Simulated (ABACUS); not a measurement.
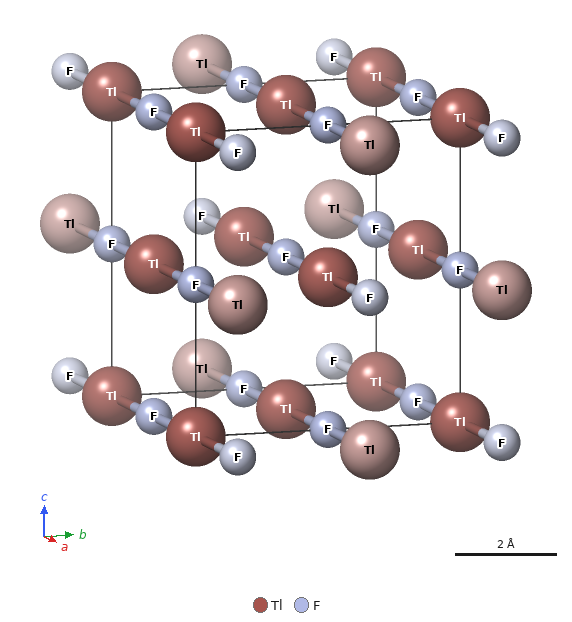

Fig. 1: The structure as given in the input (ball-and-stick view of the cell 4 times as large as that of the calculation, set on its symmetry axes, seen slightly off an axis; neighbours outside the cell are drawn fainter).

TlF: single-point calculation at one volume of an equation of state (part 1 of 2)

TlF (Fmmm, 2 atoms in the cell), computed with Kohn-Sham DFT of a periodic cell, PBE, PseudoDojo NC SR 0.4.1 PBE standard, no spin polarisation (ABACUS 3.10.1).

The structure derives from an entry of the Crystallography Open Database. It belongs to a series of runs on one base structure; here: volume scaled by 1.04.

**The input**
```
INPUT_PARAMETERS
suffix              TlF
calculation         scf
basis_type          pw
pseudo_dir          ./
symmetry            1
dft_functional      pbe
ecutwfc             84
pseudo_rcut         10
nspin               1
nbands              14
ks_solver           dav
smearing_method     fd
smearing_sigma      0.00367493
scf_thr             1e-08
scf_nmax            100
mixing_type         broyden
mixing_beta         0.7
cal_force           1
cal_stress          1
kpar                4
```

**File STRU**
```
ATOMIC_SPECIES
Tl 204.3800 Tl.upf
F 18.9984 F.upf

LATTICE_CONSTANT
1.8897261246

LATTICE_VECTORS
0.0000000000 2.7836554620 3.0800045876
2.6240828559 0.0000000000 3.0800045876
2.6240828559 2.7836554620 0.0000000000

ATOMIC_POSITIONS
Direct

Tl
0.0
1
0.0000000000 0.0000000000 0.0000000000 1 1 1

F
0.0
1
0.5000000000 0.5000000000 0.5000000000 1 1 1
```

**File KPT**
```
K_POINTS
0
Gamma
8 8 8 0 0 0
```

Run as:
```bash
OMP_NUM_THREADS=1 mpirun -np 4 abacus > log
```

**What the program printed**
```
ABACUS v3.10.1

               Atomic-orbital Based Ab-initio Computation at UStc

 ------------------------------------------------------------------------------------

 READING GENERAL INFORMATION
                           global_out_dir = OUT.TlF/
                           global_in_card = INPUT
                               pseudo_dir = ./
                              orbital_dir =
                                    DSIZE = 4
                                    GSIZE = 1

 READING UNITCELL INFORMATION
                                    ntype = 2
                  lattice constant (Bohr) = 1.88973
              lattice constant (Angstrom) = 1

 READING ATOM TYPE 1
                               atom label = Tl
                      L=0, number of zeta = 1
                      L=1, number of zeta = 1
                      L=2, number of zeta = 1
             number of atom for this type = 1

 READING ATOM TYPE 2
                               atom label = F
                      L=0, number of zeta = 1
                      L=1, number of zeta = 1
                      L=2, number of zeta = 1
             number of atom for this type = 1

                        TOTAL ATOM NUMBER = 2
DIRECT COORDINATES
    atom                   x                   y                   z     mag                  vx                  vy                  vz
taud_Tl1            0.0000000000        0.0000000000        0.0000000000  0.0000        0.0000000000        0.0000000000        0.0000000000
taud_F1            0.5000000000        0.5000000000        0.5000000000  0.0000        0.0000000000        0.0000000000        0.0000000000

                          Volume (Bohr^3) = 303.648
                             Volume (A^3) = 44.996

 Lattice vectors: (Cartesian coordinate: in unit of a_0)
                   +0            +2.78366               +3.08
             +2.62408                  +0               +3.08
             +2.62408            +2.78366                  +0
 Reciprocal vectors: (Cartesian coordinate: in unit of 2 pi/a_0)
            -0.190543            +0.17962           +0.162337
            +0.190543            -0.17962           +0.162337
            +0.190543            +0.17962           -0.162337
 The esolver type has been set to : ksdft_pw

                PAO radial cut off (Bohr) = 10

 Read in pseudopotential file is Tl.upf
                     pseudopotential type = NC
          exchange-correlation functional = PBE
                 nonlocal core correction = 1
                        valence electrons = 13
                                     lmax = 2
                           number of zeta = 3
                     number of projectors = 6
                           L of projector = 0
                           L of projector = 0
                           L of projector = 1
                           L of projector = 1
                           L of projector = 2
                           L of projector = 2
                PAO radial cut off (Bohr) = 10

 Read in pseudopotential file is F.upf
                     pseudopotential type = NC
          exchange-correlation functional = PBE
                 nonlocal core correction = 1
                        valence electrons = 7
                                     lmax = 2
                           number of zeta = 2
                     number of projectors = 5
                           L of projector = 0
                           L of projector = 0
                           L of projector = 1
                           L of projector = 1
                           L of projector = 2
     initial pseudo atomic orbital number = 13

 SETUP THE ELECTRONS NUMBER
            electron number of element Tl = 13
      total electron number of element Tl = 13
             electron number of element F = 7
       total electron number of element F = 7
            AUTOSET number of electrons:  = 20
                           occupied bands = 10
                                   NBANDS = 14
                                   NLOCAL = 18

%%%%%%%%%%%%%%%%%%%%%%%%%%%%%%%%%%%%%%%%%%%%%%%%%%%%%%%%%%%%%%%%%%%%%%%%%%%%%%%%%%%%%%%%%%%%%%%%%%%%%%%%%%
 Warning: the number of valence electrons in pseudopotential > 3 for Tl: [Xe] 4f14 5d10 6s2 6p1
 Pseudopotentials with additional electrons can yield (more) accurate outcomes, but may be less efficient.
 If you're confident that your chosen pseudopotential is appropriate, you can safely ignore this warning.
%%%%%%%%%%%%%%%%%%%%%%%%%%%%%%%%%%%%%%%%%%%%%%%%%%%%%%%%%%%%%%%%%%%%%%%%%%%%%%%%%%%%%%%%%%%%%%%%%%%%%%%%%%

 SETUP THE PLANE WAVE BASIS
 energy cutoff for charge/potential (unit:Ry) = 336
            fft grid for charge/potential = [ 45, 45, 45 ]
                        fft grid division = [ 1, 1, 1 ]
        big fft grid for charge/potential = [ 45, 45, 45 ]
                                     nbxx = 91125
                                     nrxx = 91125

 SETUP PLANE WAVES FOR CHARGE/POTENTIAL
                    number of plane waves = 31483
                         number of sticks = 1315

 PARALLEL PW FOR CHARGE/POTENTIAL
     PROC   COLUMNS(POT)             PW
        1           1315          31483
 --------------- sum -------------------
        1           1315          31483
                            number of |g| = 4233
                                  max |g| = 30.3841
                                  min |g| = 0

----------- Double Check Mixing Parameters Begin ------------
mixing_type: broyden
mixing_beta: 0.7
mixing_gg0: 1
mixing_gg0_min: 0.1
mixing_ndim: 8
----------- Double Check Mixing Parameters End ------------

 LATTICE VECTORS: (CARTESIAN COORDINATE: IN UNIT OF A0)
                   +0            +2.78366               +3.08
             +2.62408                  +0               +3.08
             +2.62408            +2.78366                  +0
                       right hand lattice = 1
                                   NORM_A = 4.15153
                                   NORM_B = 4.04626
                                   NORM_C = 3.82551
                           ALPHA (DEGREE) = 63.5864
                           BETA  (DEGREE) = 60.7971
                           GAMMA (DEGREE) = 55.6164

 The lattice vectors have been changed (STRU_SIMPLE.cif)

(for optimal symmetric configuration:)
                             BRAVAIS TYPE = 10
                     BRAVAIS LATTICE NAME = 10. Orthorhombic F (face-centered)
                                    ibrav = 10
                                    IBRAV = 10
                                  BRAVAIS = FACE CENTERED ORTHORHOMBIC CELL
                       LATTICE CONSTANT A = 5.24817
                                B/A RATIO = 1.06081
                                C/A RATIO = 1.17375
Original cell was already a primitive cell.
                        ROTATION MATRICES = 8
              PURE POINT GROUP OPERATIONS = 8
                   SPACE GROUP OPERATIONS = 8
                                       C2 = 3
                                       C3 = 0
                                       C4 = 0
                                       C6 = 0
                                       S1 = 3
                                       S3 = 0
                                       S4 = 0
                                       S6 = 0
                              POINT GROUP = D_2h
                                       C2 = 3
                                       C3 = 0
                                       C4 = 0
                                       C6 = 0
                                       S1 = 3
                                       S3 = 0
                                       S4 = 0
                                       S6 = 0
               POINT GROUP IN SPACE GROUP = D_2h

 SETUP K-POINTS
                                    nspin = 1
                   Input type of k points = Monkhorst-Pack(Gamma)
                                   nkstot = 512
                       right hand lattice = 1
(for reciprocal lattice: )
                             BRAVAIS TYPE = 9
                     BRAVAIS LATTICE NAME = 09. Orthorhombic I (body-centered)
                                    ibrav = 9
                       right hand lattice = 1
(for k-lattice: )
                             BRAVAIS TYPE = 9
                     BRAVAIS LATTICE NAME = 09. Orthorhombic I (body-centered)
                                    ibrav = 9
                       right hand lattice = 1
                        ROTATION MATRICES = 8
                               nkstot_ibz = 95
K-POINTS REDUCTION ACCORDING TO SYMMETRY
     IBZ    DIRECT_X    DIRECT_Y    DIRECT_Z  WEIGHT  ibz2bz
       1  0.00000000  0.00000000  0.00000000  0.0020       0
       2  0.12500000  0.12500000  0.12500000  0.0156       1
       3  0.25000000  0.25000000  0.25000000  0.0156       2
       4  0.37500000  0.37500000  0.37500000  0.0156       3
       5  0.50000000  0.50000000  0.50000000  0.0078       4
       6  0.12500000  0.12500000  0.00000000  0.0039       9
       7  0.25000000  0.25000000  0.12500000  0.0156      10
       8  0.37500000  0.37500000  0.25000000  0.0156      11
       9  0.50000000  0.50000000  0.37500000  0.0156      12
      10  0.37500000  0.37500000  0.50000000  0.0156      13
      11  0.25000000  0.25000000  0.37500000  0.0156      14
      12  0.12500000  0.12500000  0.25000000  0.0078      15
      13  0.25000000  0.25000000  0.00000000  0.0039      18
      14  0.37500000  0.37500000  0.12500000  0.0156      19
      15  0.50000000  0.50000000  0.25000000  0.0156      20
      16  0.37500000  0.37500000 -0.37500000  0.0156      21
      17  0.25000000  0.25000000  0.50000000  0.0078      22
      18  0.37500000  0.37500000  0.00000000  0.0039      27
      19  0.50000000  0.50000000  0.12500000  0.0156      28
      20  0.37500000  0.37500000 -0.25000000  0.0078      29
      21  0.50000000  0.50000000  0.00000000  0.0020      36
      22  0.12500000  0.00000000  0.12500000  0.0039      65
      23  0.25000000  0.12500000  0.25000000  0.0156      66
      24  0.37500000  0.25000000  0.37500000  0.0156      67
      25  0.50000000  0.37500000  0.50000000  0.0156      68
      26  0.37500000  0.50000000  0.37500000  0.0156      69
      27  0.25000000  0.37500000  0.25000000  0.0156      70
      28  0.12500000  0.25000000  0.12500000  0.0078      71
      29  0.00000000  0.12500000  0.12500000  0.0039      72
      30  0.25000000  0.12500000  0.12500000  0.0078      74
[... 65 further k points ...]

                               nkstot now = 95
[... K-POINTS DIRECT COORDINATES: 95 rows ...]

           k-point number in this process = 24
       minimum distributed K point number = 23
[... stars of the k points ...]

[... K-POINTS CARTESIAN COORDINATES: 24 rows ...]

[... K-POINTS DIRECT COORDINATES: 24 rows ...]

 SETUP PLANE WAVES FOR WAVE FUNCTIONS
     energy cutoff for wavefunc (unit:Ry) = 84
              fft grid for wave functions = [ 45, 45, 45 ]
                    number of plane waves = 4905
                         number of sticks = 381

 PARALLEL PW FOR WAVE FUNCTIONS
     PROC   COLUMNS(POT)             PW
        1            381           4905
 --------------- sum -------------------
        1            381           4905
```

Cost: the PBE equation of state behind this (2 atoms in its input) took 20 s of wall time on 4 MPI ranks of Intel Xeon Platinum 8375C (Ice Lake). The host was shared with other jobs.
